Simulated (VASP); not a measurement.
## Geometry relaxation of SnSe (part 4 of 4)

Continued. System: SnSe (Pnma, 8 atoms in the cell). Method: Kohn-Sham DFT of a periodic cell, BLYP with D3, VASP PAW PBE potentials, recommended (VASP 6.6.1); cutoff 600 eV, 3×6×6 k-mesh, fermi-dirac of 0.05 eV. The structure derives from an entry of the Crystallography Open Database. The run did not end well.

Geometry of the input (Å; fractional positions):
```
11.4200  0.0000  0.0000
0.0000  4.1900  0.0000
0.0000  0.0000  4.4600
Sn 0.8770  0.7500  0.9090
Sn 0.6230  0.2500  0.4090
Sn 0.3770  0.7500  0.5910
Sn 0.1230  0.2500  0.0910
Se 0.6430  0.7500  0.9840
Se 0.8570  0.2500  0.4840
Se 0.1430  0.7500  0.5160
Se 0.3570  0.2500  0.0160
```

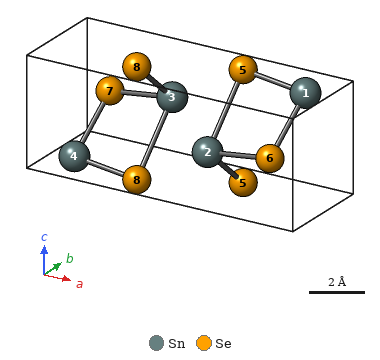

**Figure 1.** The structure as given in the input (ball-and-stick view of the cell of the calculation, seen at an oblique angle; atoms are numbered from 1 in the order of the input).

**Parts of OUTCAR, continued**
```
 k-point    24 :       0.3333    0.5000    0.3333
  band No.  band energies     occupation
      1     -17.3288      2.00000
      2     -17.3288      2.00000
      3     -17.3282      2.00000
      4     -17.3282      2.00000
      5     -17.3145      2.00000
      6     -17.3145      2.00000
      7     -17.3140      2.00000
      8     -17.3140      2.00000
      9     -17.3003      2.00000
     10     -17.3003      2.00000
     11     -17.2986      2.00000
     12     -17.2986      2.00000
     13     -17.2918      2.00000
     14     -17.2918      2.00000
     15     -17.2893      2.00000
     16     -17.2893      2.00000
     17     -17.2776      2.00000
     18     -17.2776      2.00000
     19     -17.2765      2.00000
     20     -17.2765      2.00000
     21      -7.9943      2.00000
     22      -7.9943      2.00000
     23      -7.9875      2.00000
     24      -7.9875      2.00000
     25      -2.5911      2.00000
     26      -2.5911      2.00000
     27      -2.4936      2.00000
     28      -2.4936      2.00000
     29       0.5504      2.00000
     30       0.5504      2.00000
     31       0.7463      2.00000
     32       0.7463      2.00000
     33       1.3280      2.00000
     34       1.3280      2.00000
     35       1.6333      2.00000
     36       1.6333      2.00000
     37       2.4686      2.00000
     38       2.4686      2.00000
     39       2.8266      2.00000
     40       2.8266      2.00000
     41       6.1316      0.00000
     42       6.1316      0.00000
     43       6.7809      0.00000
     44       6.7809      0.00000
     45       7.5482      0.00000
     46       7.5482      0.00000
     47       7.7286      0.00000
     48       7.7286      0.00000

 [... further k-points ...]

------------------------ aborting loop because EDIFF is reached ----------------------------------------

 Edisp (eV)   -3.37230

 E8    (eV) :    -2.4419

  FORCE on cell =-STRESS in cart. coord.  units (eV):
  Direction    XX          YY          ZZ          XY          YZ          ZX
  --------------------------------------------------------------------------------------
  -------------------------------------------------------------------------------------
  Total      -3.75077    -3.95593    -2.94763     0.00000     0.00000     0.00000
  in kB     -23.38543   -24.66451   -18.37797     0.00000     0.00000     0.00000
  external pressure =      -22.14 kB  Pullay stress =        0.00 kB

 VOLUME and BASIS-vectors are now :
 -----------------------------------------------------------------------------
  energy-cutoff  :      600.00
  volume of cell :      256.97
      direct lattice vectors                 reciprocal lattice vectors
    12.345345551  0.000000000  0.000000000     0.081002188  0.000000000  0.000000000
     0.000000000  4.435615003  0.000000000     0.000000000  0.225447880  0.000000000
     0.000000000 -0.000000000  4.692768965     0.000000000 -0.000000000  0.213093806

 POSITION                                       TOTAL-FORCE (eV/Angst)
 -----------------------------------------------------------------------------------
     10.81264      3.32671      4.22559        -0.376704      0.000000     -0.335437
      7.70538      1.10890      1.87920         0.376704      0.000000     -0.335437
      4.63997      3.32671      2.81356        -0.376704     -0.000000      0.335437
      1.53270      1.10890      0.46718         0.376704     -0.000000      0.335437
      7.95429      3.32671      4.65264         0.317808     -0.000000      0.313830
     10.56373      1.10890      2.30625        -0.317808     -0.000000      0.313830
      1.78162      3.32671      2.38652         0.317808      0.000000     -0.313830
      4.39106      1.10890      0.04013        -0.317808      0.000000     -0.313830
 -----------------------------------------------------------------------------------
    total drift:                                0.000000      0.000000     -0.000000

  FREE ENERGIE OF THE ION-ELECTRON SYSTEM (eV)
  ---------------------------------------------------
  free  energy   TOTEN  =       -31.6326708118 eV

  energy  without entropy=      -31.6326675319  energy(sigma->0) =      -31.63266917

--------------------------------------- Ionic step        8  -------------------------------------------

 number of electron      79.9999998 magnetization

 Free energy of the ion-electron system (eV)
  ---------------------------------------------------
  ext. energy  EPLUGINS =         0.00000000
  ---------------------------------------------------
  free energy    TOTEN  =       -28.28978494 eV

  energy without entropy =      -28.28978244  energy(sigma->0) =      -28.28978369

------------------------ aborting loop because hard stop was set ---------------------------------------
```

**What the run reported**

| quantity | value |
| --- | --- |
| outcome | stopped at the time limit |
| space group (tolerance 0.01 Å) | Pnma (62) |
| hardware | 1 thread of Intel Xeon @ 2.90GHz (Ice Lake), 360 GiB of memory available, shared host |
| wall time | 56 min |

**What went wrong**

The run was cut off by its time limit, so the output is incomplete.
